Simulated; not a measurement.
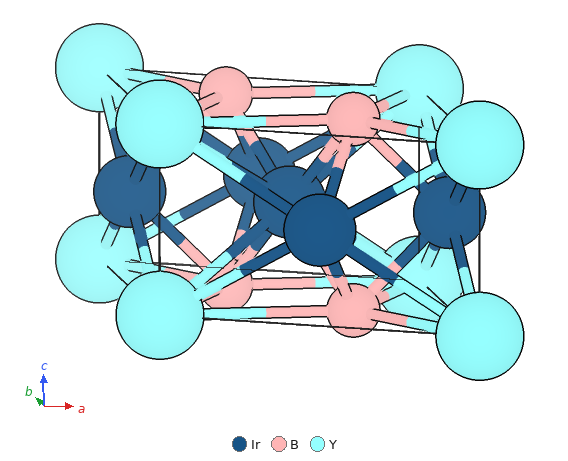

We look at a ball-and-stick model of the crystal slightly off an axis. The outline marks the unit cell.

Cell constants: a = 5.43 Å, b = 5.43 Å, c = 3.10 Å, α = 89.81°, β = 90.38°, γ = 120.03°.

Pairs joined by sticks: B–Ir up to 2.76 Å, B–Y up to 3.56 Å, Ir–Y up to 3.56 Å (cut-off distances).

**Formula?**

YB2Ir3. The cell holds 1 Y, 2 B, 3 Ir, counting shared atoms by their share.

**In how many dimensions do the bonds extend?**

The bonds build a three-dimensional framework.

**From which higher-symmetry structure does this one deviate slightly?**

Strictly the space group is C2/m (No. 12, within 0.01 Å). It is a distorted form of a primitive hexagonal structure, space group P6/mmm (No. 191) within 0.25 Å: CeCo₃B₂ type.

The initial geometry was a structure as deposited in the Crystallography Open Database. Earlier steps of the study may have refined or changed the cell and positions. It went into a calculation with the program.

At this level of theory the cell isn't at rest (compressed, at 7 GPa), so its distances can differ from those at equilibrium, the more so the softer the solid.

Cost: the run behind this (6 atoms in its input) took 2.3 min on 2 threads (processor not recorded). The program was a development build.
